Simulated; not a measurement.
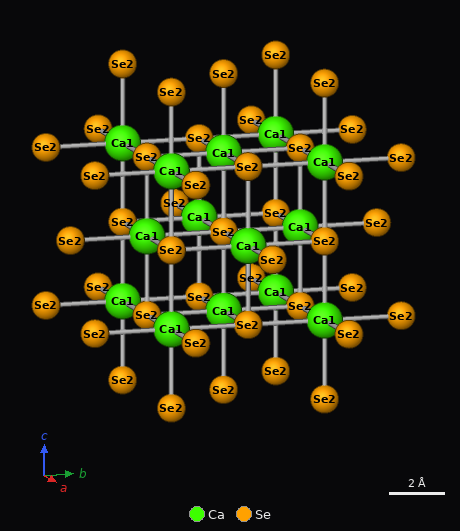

The starting point is a symmetric starting cell of CaSe. Style: ball-and-stick. Shown: the conventional cell (4 times the calculation's cell), slightly off an axis. Lengths and directions refer to the drawn axes.

Computed with DFT PBEsol, scalar-relativistic, plane waves, PAW. Set-up: plane-wave cutoff 420 eV; k-point mesh 8 × 8 × 8; occupations gaussian; smearing width 0.02 eV; no spin polarisation.

Change: The cell is strained by +2.8 % along [1 −1 1] and +5.8 % across it (volume +15.1 %), the atoms keeping their fractional coordinates. No relaxation follows. The starting cell wasn't computed here and needn't be at equilibrium, so the pressure needn't be due to the change alone.

The input:
```yaml
crystal:
  lattice:
    - [0.0, 3.12771404, 3.12771404]
    - [3.06859404, 0.05912, 3.06859404]
    - [3.12771404, 3.12771404, 0.0]
  atoms:
    - { symbol: Ca, position: [0.0, 0.0, 0.0] }
    - { symbol: Se, position: [0.5, 0.5, 0.5] }
basis:
  ecutwfc: 420
kpoints:
  mp_grid: { grid: [8, 8, 8] }
hamiltonian:
  xc: pbesol
scf:
  occupations: { method: gaussian, width: 0.02 }
output:
  forces: true
  stress: true
  eigenvalues: true
  write_density: true
  write_potential: true
  elf: true
  volumetric_format: npy
```

Launched with:
```bash
dft run input.yaml --threads 1 --pin off --max-ram 1331MiB --backend cpu --events-out ev --progress --plain --runs-dir out
```

What does the calculation give for the changed structure?

Answer. Near-neighbour distances before and after: Ca–Se 2.956 → 3.098 Å. The space group (tolerance 0.01 Å) goes from Fm-3m (No. 225) to R-3m (No. 166). The pressure is −6.1 GPa (not all of it need come from the change, since the unchanged cell can be under pressure at this level too). The principal stresses (compression positive) are −5.1 GPa along [1 −1 1] and −6.5 GPa across it. All forces vanish by symmetry.

Drawn alike, the variant:

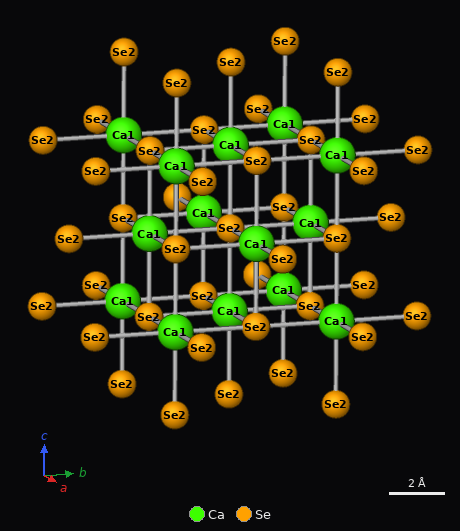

Timing: the PBEsol single point behind this (2 atoms in its input) took 10 s of wall time on one thread (processor not recorded). The program was a development build.
